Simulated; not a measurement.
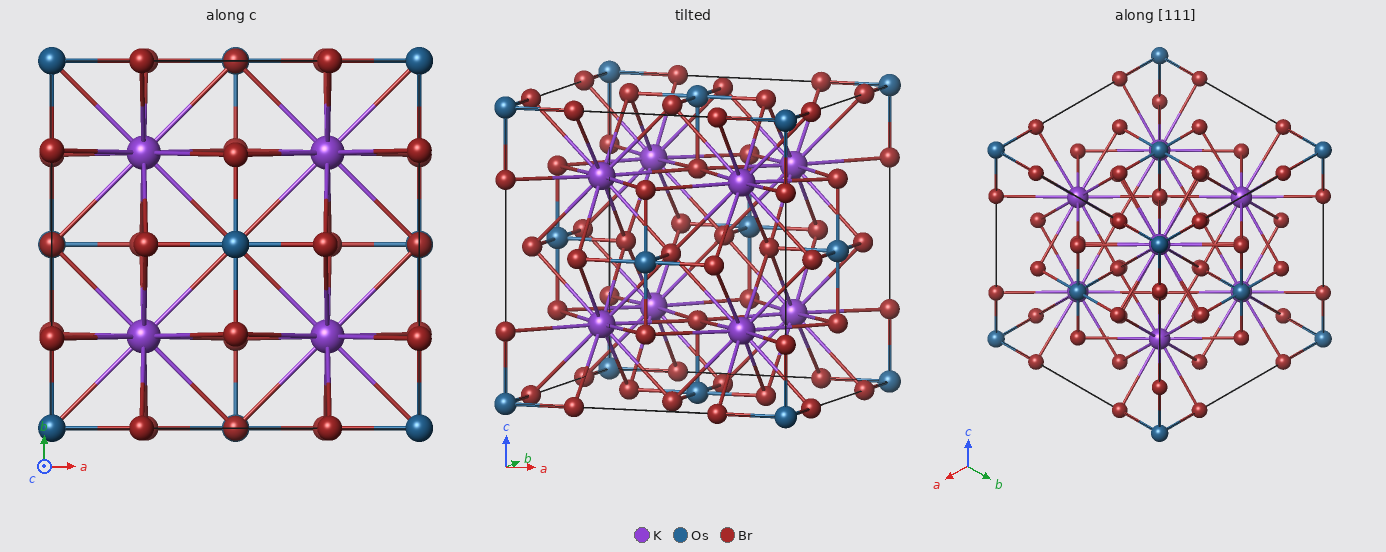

View along the c axis, slightly off an axis and along [111], drawn as a ball-and-stick model. The edges of the conventional unit cell are marked.

Treated as bonds: Br–K up to 4.20 Å, Br–Os up to 3.19 Å (cut-off distances).

The composition is K2OsBr6.

Question: What is Br bonded to?

Answer: Four K and one Os in a distorted square pyramidal arrangement.

Question: What is the topology of the bonding, in broad terms?

Answer: With all bonds counted the structure is a three-dimensional framework. Leaving out the bonds to K, what remains is separate OsBr6 groups.

Provenance: a structure as deposited in the Crystallography Open Database, scaled to 102.4 % of the listed volume; not relaxed. The program was used for an electronic-structure calculation on it.

Time and hardware: the run behind this (9 atoms in its input) took 97 s of wall time on one thread (processor not recorded). The program was a development build.
